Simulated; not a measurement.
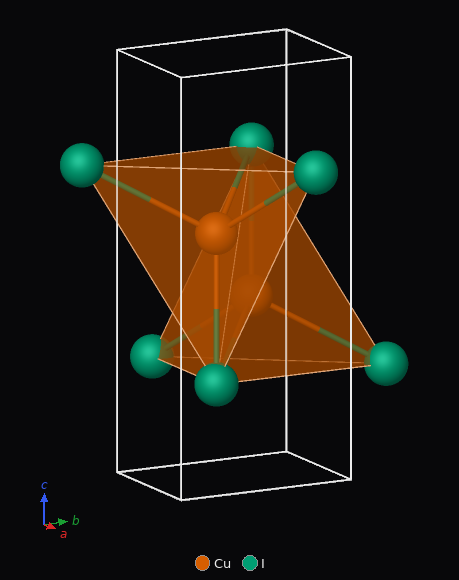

An orthographic polyhedral view of the structure, slightly off an axis. The parallelepiped is the conventional unit cell. A few atoms beyond the faces are included.

CuI, space group P-3m1 (No. 164), a = 4.095 Å, b = 4.095 Å, c = 7.210 Å, α = 90.00°, β = 90.00°, γ = 120.00°. Provenance: a structure listed in the Materials Project. Earlier steps of the study may have refined or changed the cell and positions. It went into a calculation with the program.

This one geometry was computed with an electronic-structure code (DFT, plane waves, PAW) at six levels of theory: PBE with spin-orbit coupling, PBE, HSE06, PBE0, LDA and r2SCAN.

> Which level gives the highest pressure at this volume, and what does that say about its equilibrium volume?

Highest: PBE with spin-orbit coupling (2.3 GPa), PBE (2.2 GPa), HSE06 (2.3 GPa) and PBE0 (2.2 GPa), which points to the largest equilibrium volume. Lowest, with the smallest volume: LDA (-3.1 GPa). Levels within 0.5 GPa of each other can't be told apart.

> How does the band gap change with the level of theory?

PBE with spin-orbit coupling: a gap of 1.42 eV, direct; LDA: a gap of 1.47 eV, direct; PBE: a gap of 1.66 eV, direct; r2SCAN: a gap of 2.14 eV, direct; HSE06: a gap of 2.94 eV, direct; PBE0: a gap of 3.62 eV, direct.

> Collect the results in a table.

| level | cutoff (eV) | k-mesh of the run's cell | gap (eV) | pressure (GPa) |
| --- | --- | --- | --- | --- |
| PBE with spin-orbit coupling | 420 | 12×12×4 | 1.42 | 2.3 |
| PBE | 420 | 12×12×4 | 1.66 | 2.2 |
| HSE06 | 420 | 6×6×4 | 2.94 | 2.3 |
| PBE0 | 420 | 6×6×4 | 3.62 | 2.2 |
| LDA | 420 | 12×12×4 | 1.47 | -3.1 |
| r2SCAN | 500 | 12×12×4 | 2.14 | 1.0 |

Gaps are taken on the k-mesh, the band path or extra points of each run.

Cost: 6 timed runs behind this (inputs of 4 atoms) took 19 s to 11 min of wall time each (median 89 s), on 2 threads of Intel Xeon Platinum 8259CL (Skylake/Cascade Lake). Among them: LDA single point, 19 s; PBE band structure, 25 s; r2SCAN single point, 41 s; HSE06 single point, 9.1 min; PBE0 single point, 11 min. The times give a sense of scale, and aren't a controlled comparison. The hosts were shared with other jobs. The program was a development build.
